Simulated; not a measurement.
**CoBr2: trial inputs**

The task: vary one input for CoBr2 at random, run each variation, and where one fails, undo its changes one group at a time.

Computed with an electronic-structure code (DFT PBE, scalar-relativistic, plane waves, PAW for the reference; the trials change it, as their inputs show, unless a step's input says otherwise).

## Step 1: Starting point

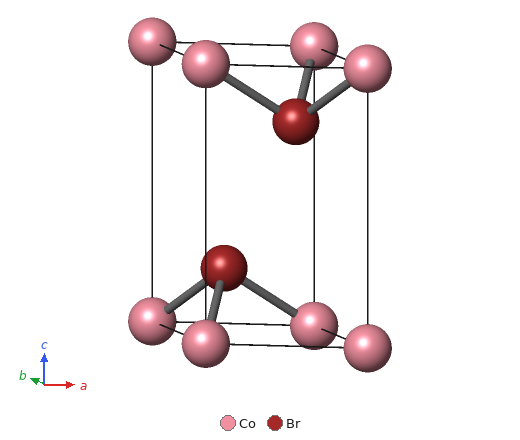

Start, viewed slightly off an axis; cobalt pink, bromine red. Atoms on the faces are drawn again on the opposite ones.

Structure file:

```cif
data_structure
_symmetry_space_group_name_H-M 'P-3m1'
_symmetry_Int_Tables_number 164
_cell_length_a 3.7432
_cell_length_b 3.7432
_cell_length_c 6.4128
_cell_angle_alpha 90.000
_cell_angle_beta 90.000
_cell_angle_gamma 120.000
_cell_volume 77.82
loop_
_atom_site_label
_atom_site_type_symbol
_atom_site_symmetry_multiplicity
_atom_site_Wyckoff_symbol
_atom_site_fract_x
_atom_site_fract_y
_atom_site_fract_z
_atom_site_occupancy
Co1 Co 1 a 0.00000 0.00000 0.00000 1
Br1 Br 2 d 0.33333 0.66667 0.22196 1
```

The structure comes from the Materials Project (structure only); it is used as listed.

## Step 2: Reference input and run

Contents of input.yaml:

```yaml
crystal:
  lattice:
    - [3.7431884562, 0.0, 0.0]
    - [-1.8715942281, 3.2416962942, 0.0]
    - [0.0, 0.0, 6.41283478]
  atoms:
    - { symbol: Co, position: [0.0, 0.0, 0.0], spin: 3.0 }
    - { symbol: Br, position: [0.33333333, 0.66666667, 0.22196437] }
    - { symbol: Br, position: [0.66666667, 0.33333333, 0.77803563] }
basis:
  ecutwfc: 420
kpoints:
  mp_grid: { grid: [6, 6, 2] }
hamiltonian:
  xc: pbe
scf:
  occupations: { method: gaussian, width: 0.1 }
  lower_state_search: "off"
output:
  forces: true
  stress: true
  eigenvalues: true
  populations: true
magnetization:
  spin_polarized: true
```

On the command line:

```console
> dft run input.yaml --threads 1 --pin off --max-ram 1331MiB --backend cpu --events-out ev --progress --plain --runs-dir out
```

Output (excerpt; [...] marks lines left out):

```text
Warning: RAYON_NUM_THREADS=1 ignored (pool sized by the plan → 1); use --threads N
[...]
Pseudopotentials: kind: paw
Pseudopotential: Co, paw, valence charge 17, recommended cutoff 420 eV (normal), Co.paw
Pseudopotential: Br, paw, valence charge 7, recommended cutoff 420 eV (normal), Br.paw
Functional definition: PBE
[...]
Crystal: 3 atoms, lattice volume = 77.815 Å³
Basis set: ecut = 420 eV, 1533 PW (Γ), exchange–correlation on 54×54×90 points (8 copies of the dense FFT grid, shifted against one another)
Bands: 21, of which v1, the nominal top of the filled ones, is band 16 counted from 1 (15 counted from 0)
Symmetry: 12 space group operations
Space group: P-3m1 (ITA 164), of the structure as read, at distance tolerance 4.3e-5 Å
Magnetic group: BNS 164.85 (UNI 1315), of the structure as read, at distance tolerance 4.3e-5 Å
k-points: 14 of 72
[...]
Starting moments: Σ|m| = 3 μB on 1 of 3 sites
[...]
SCF iter   1: F=—  HF=-10696.158916 eV  |F-HF|=—  |Δ(HF+E_count)|=         —  Δρ=2.12e-1 (↑2.27e-2 ↓2.12e-1)  dr2=4.07e1  dr2_m=8.23e0  M=1.006 μB ∫|m|=1.059 μB  β_m=0.30  ethr=3.10e-3  ⟨swp⟩=5.8  Hψ=2850  notcnv=0
[...]
spin=Collinear: Kerker preconditioning applied to the charge; magnetization (m = ρ↑ − ρ↓) channel mixes plain (no charge-response kernel on spin).
[...]
SCF converged after 15 iterations
Magnetization: 3.0000 μB (17.0000 up, 14.0000 down)
Absolute magnetization: 3.0285 μB (∫|ρ↑−ρ↓|, with the PAW one-centre terms)
Spin contamination: 0.0060 ħ² per cell (⟨S²⟩ above its minimum at these occupations)
Per-site moments (μB) at R_I (Å): [(2.4728326875873603, 1.0674598989568407), (0.17887664775928036, 1.0674598989568407), (0.17887664775928067, 1.067459898956841)]
Free energy (F): -10693.426078 eV
[...]
E sigma→0 (E₀):  -10693.425973 eV
Entropy (-TS):   -0.000210 eV (-0.070 meV/atom)
Fermi energy:    4.909751 eV
[...]
--- Forces (eV/Å), atoms counted from 1 ---
  atom   1  Co     0.00000000     0.00000000     0.00000000
  atom   2  Br     0.00000000     0.00000000    -0.02315676
  atom   3  Br    -0.00000000    -0.00000000     0.02315676
[...]
--- Stress (GPa, compression-positive) ---
        0.295493       0.000000      -0.000000
        0.000000       0.295493      -0.000000
       -0.000000       0.000000       0.478256
  P = ⅓ Tr σ = 0.3564 GPa (3.564 kbar)
--- Band table (eV; the first three rows and the last of 28) ---
  k-point 0 ↑: bands = ["-91.6185", "-55.3964", "-54.6434", "-54.6434", "-10.6057", "-9.8216", "-0.3389", "0.8419", "0.8419", "2.0628", "2.7520", "2.7520", "3.4458", "3.4458", "3.4545", "4.6245", "4.6245", "8.1836", "9.8090", "12.7994", "12.7994"]
[...]
--- Löwdin populations: 3 sites ---
  site symbol       q [e]    m [muB]
     0     Co     16.1253     2.4578
     1     Br      7.3462     0.2737
     2     Br      7.3462     0.2737
  spilling = 0.005884 (of n_electrons = 31.000000)
```

Run time: 17 s. Hardware: 1 thread of an x86-64 CPU, shared host; peak memory 0.35 GiB.

Site by site:

```tsv
atom	moment in the atom's sphere (μB)	Löwdin electrons
Co1	2.47	16.13
Br2	0.18	7.35
Br3	0.18	7.35
```

The Löwdin counts miss 0.18 of the 31 electrons, which the atomic orbitals do not span, so they are no charges.

This run gives -3564.4753 eV/atom at zero smearing, pressure 0.36 GPa, largest force 0.023 eV/Å and a gap of 0.38 eV on the mesh. Site moments in spheres: Co +2.47, Br +0.18 (×2) μB; cell moment 3.00 μB.

The inputs are trials, many of them unsound on purpose. Their numbers show the effect of the settings and aren't properties of the material. Energies are extrapolated to zero smearing. Many trials also carry a cap on SCF cycles, which stays when other changes are undone.

## Step 3: Trial 1

input.yaml: that of step 2 with these lines changed.

```diff
@@ -6,7 +6,6 @@
   atoms:
-    - { symbol: Co, position: [0.0, 0.0, 0.0], spin: 3.0 }
-    - { symbol: Br, position: [0.33333333, 0.66666667, 0.22196437] }
-    - { symbol: Br, position: [0.66666667, 0.33333333, 0.77803563] }
-basis:
-  ecutwfc: 420
+    - { symbol: Co, position: [0.0, 0.0, 0.0], spin: 2.72 }
+    - { symbol: Br, position: [0.3333333333, 0.6666666667, 0.22196437], spin: 0.2 }
+    - { symbol: Br, position: [0.6666666667, 0.3333333333, 0.77803563], spin: 0.2 }
+basis: {}
 kpoints:
```

On the command line:

```console
> dft run input.yaml --threads 1 --pin off --max-ram 1331MiB --backend cpu --events-out ev --progress --plain --runs-dir out
```

Output:

```text
Warning: RAYON_NUM_THREADS=1 ignored (pool sized by the plan → 1); use --threads N
Engine: dft, x86_64-unknown-linux-gnu
Pseudopotentials: kind: paw
Pseudopotential: Co, paw, valence charge 17, recommended cutoff 420 eV (normal), Co.paw
Pseudopotential: Br, paw, valence charge 7, recommended cutoff 420 eV (normal), Br.paw
Functional definition: PBE
  parameter kappa = 0.804
  parameter beta = 0.06672455060314922
  exchange = pbe_x(kappa = kappa, mu = beta*pi^2/3)
  correlation = pbe_c(beta = beta)
Crystal: 3 atoms, lattice volume = 77.815 Å³
Basis set: ecut = 420 eV, 1533 PW (Γ), exchange–correlation on 54×54×90 points (8 copies of the dense FFT grid, shifted against one another)
Bands: 22, of which v1, the nominal top of the filled ones, is band 16 counted from 1 (15 counted from 0)
Symmetry: 12 space group operations
Space group: P-3m1 (ITA 164), of the structure as read, at distance tolerance 4.3e-5 Å
Magnetic group: BNS 164.85 (UNI 1315), of the structure as read, at distance tolerance 4.3e-5 Å
k-points: 14 of 72
Non-local potential: Co, projectors of the file, l = 0: 3, l = 1: 2, l = 2: 3, l = 3: 1
Non-local potential: Br, projectors of the file, l = 0: 2, l = 1: 2, l = 2: 2
PAW form: soft (Blöchl's): semilocal exchange-correlation on the pseudo side does not see the compensation charge
PAW one-centre angular grid: Co, 590 points (default); XC on 64 Gauss nodes
PAW one-centre angular grid: Br, 110 points (default); XC on 64 Gauss nodes
Initial density: superposition of atomic densities (chi_scale 0.1, normalization cell, long waves kept (reshape's long-wave potential 0.11 eV rms))
Starting moments: Σ|m| = 3.12 μB on 3 of 3 sites
Initial wavefunctions: pseudopotential atomic-orbital guess
Functional: x = pbe(κ = 0.804, μ = 0.2195149727645171), c = pbe(β = 0.06672455060314922)
SCF iter   1: F=—  HF=-10696.447475 eV  |F-HF|=—  |Δ(HF+E_count)|=         —  Δρ=2.05e-1 (↑2.74e-2 ↓2.05e-1)  dr2=4.38e1  dr2_m=6.58e0  M=1.094 μB ∫|m|=1.138 μB  β_m=0.30  ethr=3.10e-3  ⟨swp⟩=5.9  Hψ=2949  notcnv=0
preconditioner: auto → Kerker (q_TF=auto, 2.340 Å⁻¹)  [metal: Δε(μ)=0.014 eV  Ē_g=10.793 eV  σ=0.100 eV  W_gap=0.08  n_scr=22 (ndim 8)  ℏωp=20.2 eV  f_vac=0.108  D(μ)=4.32/eV (n_scr^D=36)]
spin=Collinear: Kerker preconditioning applied to the charge; magnetization (m = ρ↑ − ρ↓) channel mixes plain (no charge-response kernel on spin).
SCF iter   2: F=—  HF=-10694.509381 eV  |F-HF|=—  |Δ(HF+E_count)|=    1.94e0  Δρ=1.02e-1 (↑3.70e-2 ↓1.02e-1)  dr2=6.67e0  dr2_m=9.52e-1  M=3.000 μB ∫|m|=3.005 μB  β_m=0.30  ethr=3.10e-3  ⟨swp⟩=3.0  Hψ=1644  notcnv=0  defer=45
SCF iter   3: F=—  HF=-10693.400507 eV  |F-HF|=—  |Δ(HF+E_count)|=    1.11e0  Δρ=4.38e-2 (↑1.10e-2 ↓4.38e-2)  dr2=7.96e-1  dr2_m=3.25e-1  M=2.983 μB ∫|m|=2.988 μB  β_m=1.00  ethr=3.10e-3  ⟨swp⟩=2.6  Hψ=1425  notcnv=0  defer=49
SCF iter   4: F=—  HF=-10693.350364 eV  |F-HF|=—  |Δ(HF+E_count)|=   5.01e-2  Δρ=4.60e-2 (↑8.75e-3 ↓4.60e-2)  dr2=1.78e0  dr2_m=4.60e-1  M=2.387 μB ∫|m|=2.419 μB  β_m=0.30  ethr=2.57e-3  ⟨swp⟩=2.1  Hψ=1396  notcnv=0  defer=50
SCF iter   5: F=—  HF=-10693.336231 eV  |F-HF|=—  |Δ(HF+E_count)|=   1.41e-2  Δρ=2.34e-2 (↑9.13e-3 ↓2.34e-2)  dr2=3.83e-1  dr2_m=1.50e-1  M=3.000 μB ∫|m|=3.018 μB  β_m=0.30  ethr=2.57e-3  ⟨swp⟩=2.7  Hψ=1009  notcnv=0  defer=49
SCF iter   6: F=—  HF=-10693.342007 eV  |F-HF|=—  |Δ(HF+E_count)|=   5.78e-3  Δρ=1.72e-2 (↑3.88e-3 ↓1.72e-2)  dr2=2.02e-1  dr2_m=6.34e-2  M=3.000 μB ∫|m|=3.019 μB  β_m=1.00  ethr=1.24e-3  ⟨swp⟩=1.7  Hψ=875  notcnv=0  defer=48
SCF iter   7: F=—  HF=-10693.334346 eV  |F-HF|=—  |Δ(HF+E_count)|=   7.66e-3  Δρ=8.89e-3 (↑6.15e-3 ↓8.89e-3)  dr2=1.55e-1  dr2_m=3.60e-3  M=3.000 μB ∫|m|=3.024 μB  β_m=0.30  ethr=6.53e-4  ⟨swp⟩=1.8  Hψ=589  notcnv=0  defer=48
SCF iter   8: F=—  HF=-10693.344390 eV  |F-HF|=—  |Δ(HF+E_count)|=   1.00e-2  Δρ=7.27e-3 (↑2.11e-3 ↓7.27e-3)  dr2=2.79e-2  dr2_m=9.42e-3  M=2.985 μB ∫|m|=3.005 μB  β_m=0.30  ethr=5.00e-4  ⟨swp⟩=2.0  Hψ=829  notcnv=0  defer=48
SCF iter   9: F=—  HF=-10693.361906 eV  |F-HF|=—  |Δ(HF+E_count)|=   1.75e-2  Δρ=7.82e-3 (↑2.23e-3 ↓7.82e-3)  dr2=6.01e-2  dr2_m=9.56e-3  M=2.972 μB ∫|m|=2.994 μB  β_m=0.30  ethr=9.00e-5  ⟨swp⟩=1.0  Hψ=831  notcnv=0  defer=48
SCF iter  10: F=—  HF=-10693.366190 eV  |F-HF|=—  |Δ(HF+E_count)|=   4.28e-3  Δρ=3.83e-3 (↑2.19e-3 ↓3.83e-3)  dr2=1.45e-3  dr2_m=5.96e-3  M=2.997 μB ∫|m|=3.022 μB  β_m=1.00  ethr=9.00e-5  ⟨swp⟩=2.2  Hψ=827  notcnv=0  defer=48
[... 5 lines left out ...]
SCF iter  16: F=—  HF=-10693.422086 eV  |F-HF|=—  |Δ(HF+E_count)|=   8.02e-3  Δρ=7.79e-3 (↑3.95e-3 ↓7.79e-3)  dr2=2.36e-2  dr2_m=3.01e-3  M=3.000 μB ∫|m|=3.031 μB  β_m=0.30  ethr=4.69e-6  ⟨swp⟩=2.0  Hψ=1047  notcnv=0  defer=48
Mixer restart at iter 16: flushing history
spin-set hold released at iteration 16 (site moments' squared step at or under half its running peak, from the soft ceiling on): the magnetisation degrees of freedom join the quasi-Newton model from the next iteration; the mixer history was flushed
SCF iter  17: F=—  HF=-10693.420352 eV  |F-HF|=—  |Δ(HF+E_count)|=   1.73e-3  Δρ=4.98e-3 (↑2.82e-3 ↓4.98e-3)  dr2=9.96e-3  dr2_m=1.54e-3  M=3.000 μB ∫|m|=3.031 μB  β_m=0.57  ethr=4.69e-6  ⟨swp⟩=2.1  Hψ=1124  notcnv=0  defer=48
SCF iter  18: F=—  HF=-10693.424630 eV  |F-HF|=—  |Δ(HF+E_count)|=   4.28e-3  Δρ=2.20e-3 (↑6.02e-4 ↓2.20e-3)  dr2=1.40e-3  dr2_m=8.43e-4  M=3.000 μB ∫|m|=3.031 μB  β_m=0.78  ethr=4.69e-6  ⟨swp⟩=2.0  Hψ=993  notcnv=0  defer=48
SCF iter  19: F=—  HF=-10693.427107 eV  |F-HF|=—  |Δ(HF+E_count)|=   2.48e-3  Δρ=2.37e-3 (↑1.22e-3 ↓2.37e-3)  dr2=6.01e-3  dr2_m=2.90e-4  M=3.000 μB ∫|m|=3.030 μB  β_m=0.55  ethr=4.53e-6  ⟨swp⟩=2.0  Hψ=1053  notcnv=0  defer=48
SCF iter  20: F=—  HF=-10693.426063 eV  |F-HF|=—  |Δ(HF+E_count)|=   1.04e-3  Δρ=2.65e-4 (↑1.46e-4 ↓2.65e-4)  dr2=4.98e-5  dr2_m=1.03e-5  M=3.000 μB ∫|m|=3.031 μB  β_m=0.77  ethr=4.53e-6  ⟨swp⟩=2.0  Hψ=1118  notcnv=0  defer=48
SCF iter  21: F=—  HF=-10693.426072 eV  |F-HF|=—  |Δ(HF+E_count)|=   8.61e-6  Δρ=1.55e-4 (↑5.90e-5 ↓1.55e-4)  dr2=2.10e-5  dr2_m=2.69e-6  M=3.000 μB ∫|m|=3.031 μB  β_m=0.89  ethr=1.61e-7  ⟨swp⟩=1.7  Hψ=740  notcnv=0  defer=48
SCF iter  22: F=—  HF=-10693.426077 eV  |F-HF|=—  |Δ(HF+E_count)|=   5.45e-6  Δρ=3.64e-5 (↑1.97e-5 ↓3.64e-5)  dr2=2.38e-6  dr2_m=8.28e-8  M=3.000 μB ∫|m|=3.031 μB  β_m=0.94  ethr=6.79e-8  ⟨swp⟩=2.1  Hψ=830  notcnv=0  defer=48
SCF iter  23: F=—  HF=-10693.426078 eV  |F-HF|=—  |Δ(HF+E_count)|=   8.47e-7  Δρ=1.78e-5 (↑1.33e-5 ↓1.78e-5)  dr2=6.29e-7  dr2_m=1.25e-8  M=3.000 μB ∫|m|=3.031 μB  β_m=0.89  ethr=7.69e-9  ⟨swp⟩=2.1  Hψ=696  notcnv=0  defer=48
SCF iter  24: F=-10693.426078 eV  HF=-10693.426078 eV  |F-HF|=6.23e-9  |Δ(HF+E_count)|=   6.07e-8  Δρ=6.63e-6 (↑3.13e-6 ↓6.63e-6)  dr2=5.31e-8  dr2_m=3.78e-9  M=3.000 μB ∫|m|=3.031 μB  ethr=3.23e-10  ⟨swp⟩=9.9  Hψ=3243  notcnv=0
SCF 1 converged in 24 iterations: F = -10693.426078 eV  dr2 = 5.31e-8
SCF converged after 24 iterations
Magnetization: 3.0000 μB (17.0000 up, 14.0000 down)
Absolute magnetization: 3.0285 μB (∫|ρ↑−ρ↓|, with the PAW one-centre terms)
Spin contamination: 0.0060 ħ² per cell (⟨S²⟩ above its minimum at these occupations)
Per-site moments (μB) at R_I (Å): [(2.472809405159803, 1.0674598989568407), (0.17888287559914876, 1.0674598989568407), (0.1788828755991491, 1.067459898956841)]
Free energy (F): -10693.426078 eV
Harris-Foulkes:  -10693.426078 eV  (|F-HF|=6.23e-9)
Internal energy: -10693.425868 eV  (E = F + TS)
E sigma→0 (E₀):  -10693.425973 eV
Entropy (-TS):   -0.000210 eV (-0.070 meV/atom)
Fermi energy:    4.909638 eV
--- Per-component energies (eV) ---
  E_band       = -496.715559
  E_kinetic    = 709.396759
  E_local      = -5721.868283  (includes V_loc(G=0)·N_el)
  E_nonlocal   = 606.052201
  E_hartree    = 2416.747362
  E_xc         = -683.048203
  E_vxc        = -405.740281  (∫ρ·V_xc dr)
  E_paw        = -6013.182635  (= ΣΔE_a)
  E_vpaw       = -518.036664  (= ΣTr[D̂ρ^β])
  E_aug_tail   = 0.000076  (compensation charges beyond the density's cutoff)
  E_ewald      = -2007.523144
  E_smearing   = -0.000210  (= −TS)
  E_closure    = 0.000000  (closes the sum)
  Σ components = -10693.426078   (vs F -10693.426078, Δ=0.00e0)
--- Forces (eV/Å), atoms counted from 1 ---
  atom   1  Co    -0.00000000     0.00000000     0.00000000
  atom   2  Br     0.00000000     0.00000000    -0.02317068
  atom   3  Br     0.00000000    -0.00000000     0.02317068
  max |Σ_I F_I| component: 5.30e-31 eV/Å
--- Stress (GPa, compression-positive) ---
        0.295806       0.000000      -0.000000
        0.000000       0.295806      -0.000000
       -0.000000      -0.000000       0.478292
  P = ⅓ Tr σ = 0.3566 GPa (3.566 kbar)
--- Band table (eV; the first three rows and the last of 28) ---
  k-point 0 ↑: bands = ["-91.6187", "-55.3966", "-54.6436", "-54.6436", "-10.6057", "-9.8215", "-0.3389", "0.8418", "0.8418", "2.0627", "2.7519", "2.7519", "3.4459", "3.4459", "3.4546", "4.6246", "4.6246", "8.1836", "9.8090", "12.7994", "12.7994", "13.6840"]
  k-point 1 ↑: bands = ["-91.6187", "-55.3966", "-54.6436", "-54.6436", "-10.5313", "-9.9206", "0.0951", "0.8487", "0.8487", "2.2195", "2.4021", "2.7527", "2.7527", "3.3995", "3.3995", "4.6747", "4.6747", "9.3777", "9.8213", "12.6777", "12.6777", "12.7630"]
  k-point 2 ↑: bands = ["-91.6187", "-55.3966", "-54.6440", "-54.6437", "-10.4508", "-9.7662", "-0.1114", "0.6951", "0.8816", "1.6774", "2.3106", "2.4950", "3.1320", "3.3628", "3.4636", "4.1243", "4.5309", "9.2743", "10.7276", "11.7699", "13.3315", "14.1434"]
  k-point 13 ↓: bands = ["-88.6643", "-52.1771", "-51.9213", "-51.9213", "-9.4846", "-9.4846", "0.3490", "0.7152", "0.7152", "1.6519", "2.5262", "2.5262", "4.6547", "4.6547", "5.0857", "6.2885", "6.2885", "10.8233", "11.8719", "11.8719", "13.2472", "14.6835"]
--- Löwdin populations: 3 sites ---
  site symbol       q [e]    m [muB]
     0     Co     16.1253     2.4578
     1     Br      7.3461     0.2737
     2     Br      7.3461     0.2737
  spilling = 0.005883 (of n_electrons = 31.000000)
```

Wall time 15 s (1 thread of an x86-64 CPU, shared host); peak memory 0.35 GiB.

The run converges in 24 SCF iterations on 14 irreducible k-points: the reference's energy to 0.01 meV per atom, pressure 0.36 GPa, largest force 0.023 eV/Å, gap between the k-points 0.38 eV, cell moment 3.00 μB.

## Step 4: Trial 2

Contents of input.yaml:

```yaml
crystal:
  lattice:
    - [3.655035391, 0.0, 0.0]
    - [-1.8275176955, 3.1653535003, 0.0]
    - [0.0, 0.0, 6.2618108471]
  atoms:
    - { symbol: Co, position: [0.0, 0.0, 0.0], spin: 2.72 }
    - { symbol: Br, position: [0.3333333333, 0.6666666667, 0.22196437], spin: 0.2 }
    - { symbol: Br, position: [0.6666666667, 0.3333333333, 0.77803563], spin: 0.2 }
basis:
  ecutwfc: "16 Ry"
  precision: f64
kpoints:
  mp_grid: { kspacing: 1.1 }
hamiltonian:
  xc: r2scan
scf:
  occupations: { method: cold, width: 0.32 }
  lower_state_search: "off"
  convergence: { dr2_threshold: "1e-10 eV" }
output:
  forces: true
  stress: true
  eigenvalues: true
  populations: true
magnetization:
  spin_polarized: true
```

On the command line:

```console
> dft run input.yaml --threads 1 --pin off --max-ram 1331MiB --backend cpu --events-out ev --progress --plain --runs-dir out
```

Output (excerpt; [...] marks lines left out):

```text
Warning: basis.ecutwfc = 217.691089967904 eV is below the records' recommended 500 eV, and the density's cutoff is lower with it unless basis.ecutrho_ratio is high enough to keep the records' density cutoff: compare with a run at a higher cutoff
Warning: RAYON_NUM_THREADS=1 ignored (pool sized by the plan → 1); use --threads N
[...]
Pseudopotentials: kind: paw
Pseudopotential: Co, paw, valence charge 17, recommended cutoff 500 eV (meta_gga), Co.paw
Pseudopotential: Br, paw, valence charge 7, recommended cutoff 500 eV (meta_gga), Br.paw
Functional definition: r2SCAN
[...]
Crystal: 3 atoms, lattice volume = 72.446 Å³
Basis set: ecut = 217.691089967904 eV, 549 PW (Γ), exchange–correlation on 72×72×128 points (64 copies of the dense FFT grid, shifted against one another)
Bands: 22, of which v1, the nominal top of the filled ones, is band 16 counted from 1 (15 counted from 0)
Symmetry: 12 space group operations
Space group: P-3m1 (ITA 164), of the structure as read, at distance tolerance 4.2e-5 Å
[...]
E sigma→0 (E₀):  -10705.691339 eV
Fermi energy:    5.323703 eV
Smearing:        width narrowed from 0.3200 eV (input) to 0.1350 eV after iteration 29, whose occupations did not sum to the number of electrons (Fermi level in a gap)
Step filling:    the computed levels leave a gap of 1.0896 eV = 8.1 smearing widths at the electron count; against every level under it full and every level over it empty, smearing changes F+E_penalty+E_count by -1.27e-8 meV and its σ→0 estimate by -1.03e-6 meV
[...]
--- Forces (eV/Å), atoms counted from 1 ---
  atom   1  Co     0.00000000     0.00000000     0.00000000
  atom   2  Br    -0.00000000     0.00000000     0.28101221
  atom   3  Br    -0.00000000     0.00000000    -0.28101221
[...]
--- Stress (GPa, compression-positive) ---
        8.561543       0.000000       0.000000
        0.000000       8.561543      -0.000000
       -0.000000      -0.000000       1.129065
  P = ⅓ Tr σ = 6.0840 GPa (60.840 kbar)
--- Band table (eV) ---
[... band rows left out ...]
[...]
--- Löwdin populations: 3 sites ---
  site symbol       q [e]    m [muB]
     0     Co     16.1154     2.3457
     1     Br      7.3657     0.3231
     2     Br      7.3657     0.3231
  spilling = 0.004942 (of n_electrons = 31.000000)
```

Run time: 18 s. Hardware: 1 thread of an x86-64 CPU, shared host; peak memory 0.32 GiB.

The run converges in 42 SCF iterations on 2 irreducible k-points: pressure 6.08 GPa, largest force 0.281 eV/Å, gap between the k-points 1.09 eV, cell moment 3.00 μB. It warns that the cutoff lies under the recommended one; that the state wasn't tested for a lower one.

## Step 5: Trial 3

Contents of input.yaml:

```yaml
crystal:
  lattice:
    - [3.7431884562, 0.0, 0.0]
    - [-1.8715942281, 3.2416962942, 0.0]
    - [0.0, 0.0, 6.41283478]
  atoms:
    - { symbol: Co, position: [0.0, 0.0, 0.0] }
    - { symbol: Br, position: [0.3333333333, 0.6666666667, 0.22196437] }
    - { symbol: Br, position: [0.6666666667, 0.3333333333, 0.77803563] }
basis:
  ecutwfc: 230
kpoints:
  mp_grid: { kspacing: 1.1 }
hamiltonian:
  xc: lda
scf:
  occupations: { method: gaussian, width: 0.1 }
  mixing: { algorithm: anderson, beta: 0.57, ndim: 6 }
  max_iter: 95
output:
  forces: true
  stress: true
  eigenvalues: true
magnetization:
  spin_polarized: true
  noncollinear: true
```

On the command line:

```console
> dft run input.yaml --threads 1 --pin off --max-ram 1331MiB --backend cpu --events-out ev --progress --plain --runs-dir out
```

Output:

```text
Error: inconsistent input (magnetization.noncollinear, magnetization.spin_polarized): are mutually exclusive — non-collinear runs carry the full vector magnetisation; drop spin_polarized
```

Wall time 0.03 s (1 thread, shared host); peak memory 0.04 GiB.

The program refuses the input.

(Continued in part 2 of 2.)
